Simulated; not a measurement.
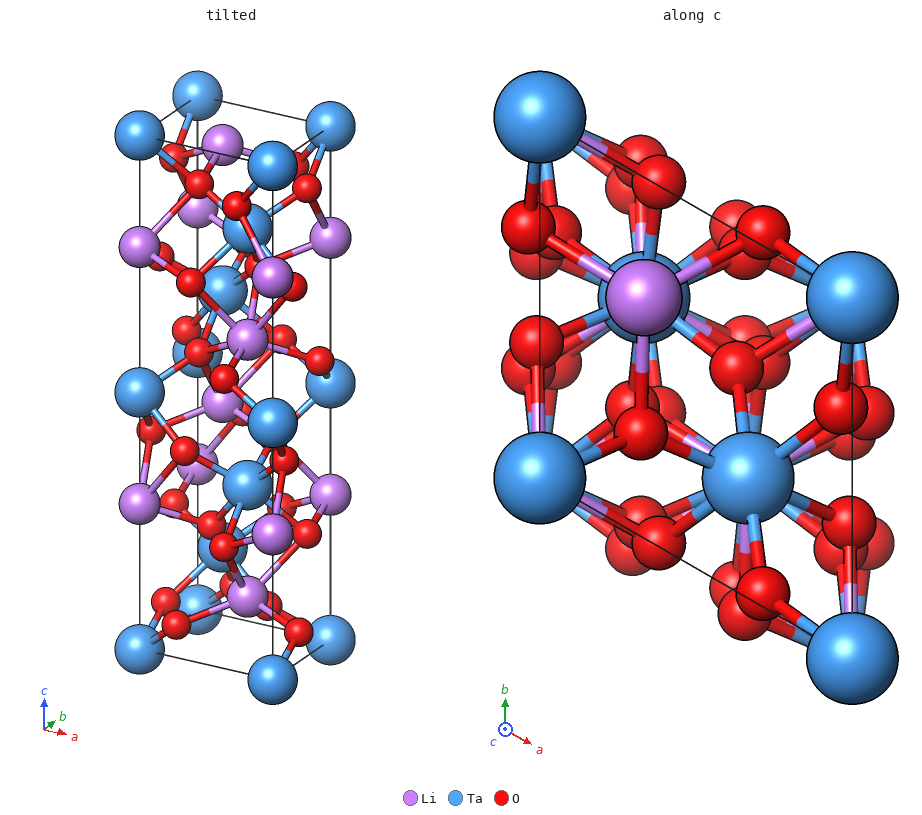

View slightly off an axis and along the c axis, drawn as a ball-and-stick model. The wireframe shows the conventional unit cell.

LiTaO3, space group R3c (No. 161), a = 5.137 Å, b = 5.137 Å, c = 13.800 Å, α = 90.00°, β = 90.00°, γ = 120.00°. The structure was taken from a structure listed in the Materials Project. Earlier steps of the study, as a rule a relaxation of our own, may have changed the cell and positions, so they can lie some per cent off the listed ones. The program was used for an electronic-structure calculation on it.

This one geometry was computed with an electronic-structure code (DFT, plane waves, PAW) at three levels of theory: PBE, r2SCAN and HSE06. It was relaxed beforehand with r2SCAN.

**Which level gives the highest pressure at this volume, and what does that say about its equilibrium volume?**

Highest: PBE (5.5 GPa), which points to the largest equilibrium volume. Lowest, with the smallest volume: HSE06 (-1.0 GPa). Levels within 0.5 GPa of each other can't be told apart.

**How does the band gap change with the level of theory?**

PBE: a gap of 3.92 eV, indirect; r2SCAN: a gap of 4.35 eV, indirect; HSE06: a gap of 5.42 eV, indirect.

**Collect the results in a table.**

| level | cutoff (eV) | k-mesh of the run's cell | gap (eV) | pressure (GPa) |
| --- | --- | --- | --- | --- |
| PBE | 420 | 6×6×6 | 3.92 | 5.5 |
| r2SCAN | 500 | 6×6×6 | 4.35 | 0.0 |
| HSE06 | 420 | 4×4×4 | 5.42 | -1.0 |

Gaps are taken on the k-mesh, the band path or extra points of each run.

Wall time of the runs with 10 atoms in the input: PBE single point, 5.6 s on 2 threads; r2SCAN single point, 13 s on 2 threads; HSE06 single point, 44 s on one NVIDIA H100 GPU, with 2 threads. They ran on 2 threads of AMD EPYC 7R13 (Zen 3), plus one NVIDIA H100 GPU for one of the runs. The times give a sense of scale, and aren't a controlled comparison. The hosts were shared, and the program was a development build.
